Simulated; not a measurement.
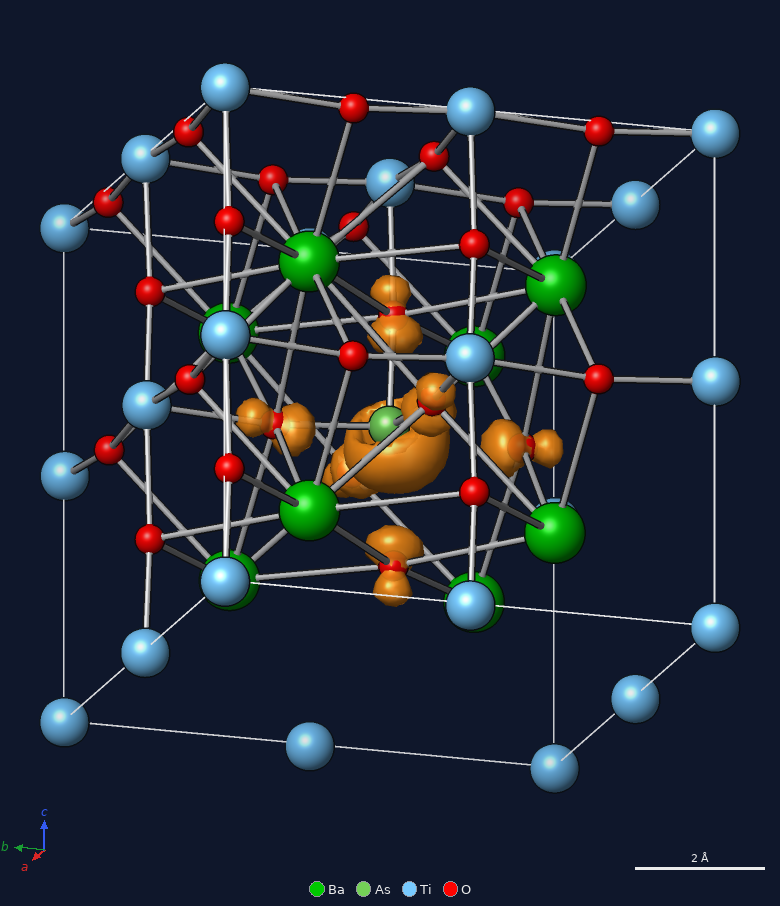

As on a titanium site in BaTiO3 (40-site supercell, relaxed). Density of the Kohn–Sham states between −0.25 and +0.25 eV from the Fermi level, scaled to one electron: orange surface at 0.06 1/Å³, in the supercell (defect at the centre) seen at an oblique angle.

Host space group Pm-3m; k mesh 2×2×2, Gaussian smearing of 0.05 eV; spin-polarised. Periodic copies of the defect are only 8.0 Å apart, so its states may overlap. The defect started at one place with small seeded moments; other sites and spin states weren't tried.

The calculation used DFT PBE, scalar-relativistic, plane waves, PAW.

In a PAW calculation such maps are meaningful between the atoms, not at the nuclei.

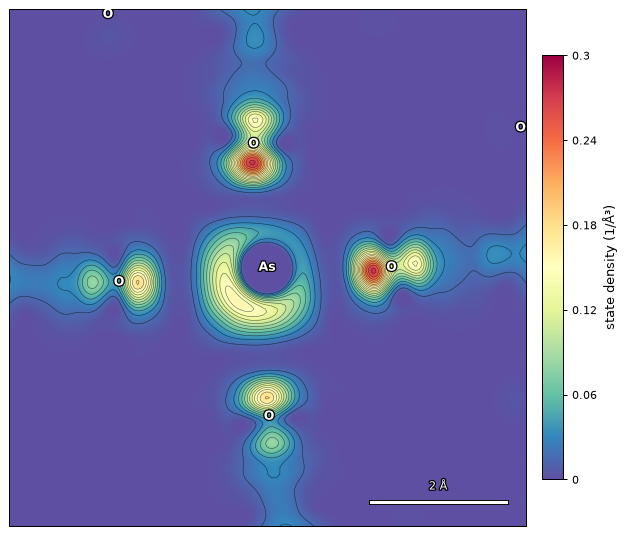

Also shown: a map on a plane through the defect site (centre) and two of its neighbours; periodic copies of the defect may show near the edges.

Question: Describe this state.

Answer: The summed density of these states is localised: about 95 % of it stands above the even share that like atoms far from the site hold, and about 50 % lies on the four atoms within 1.9 Å of the site, out of 40. The largest shares are on the As atom at the site (25 %), three O atoms 2.2 Å from the site (30 % together) and three O atoms 1.8 Å from the site (30 % together).
- Shares are sums over atomic cells sized by the Bader volumes.
- Projected on a minimal set of atomic orbitals, a measure other than the cells, its character is O 2p (50 %), As 4s (25 %) and Ti 3d (10 %).
- The window holds 1.5 one-electron states a cell.
- The perfect supercell's gap on this k mesh is 1.8 eV (semilocal functionals narrow gaps, and a coarse mesh can miss the band edges).

Cost: 4 timed runs behind this (inputs of 40 atoms) needed 7.1 s to 5.4 min of wall time each, on 4 threads of Arm Neoverse V1. Launch command: `dft run input.yaml --threads 4 --pin off --max-ram 10240MiB --backend cpu --events-out ev --progress --plain --runs-dir out`. The hosts were shared, so the times are rough. The program was a development build.
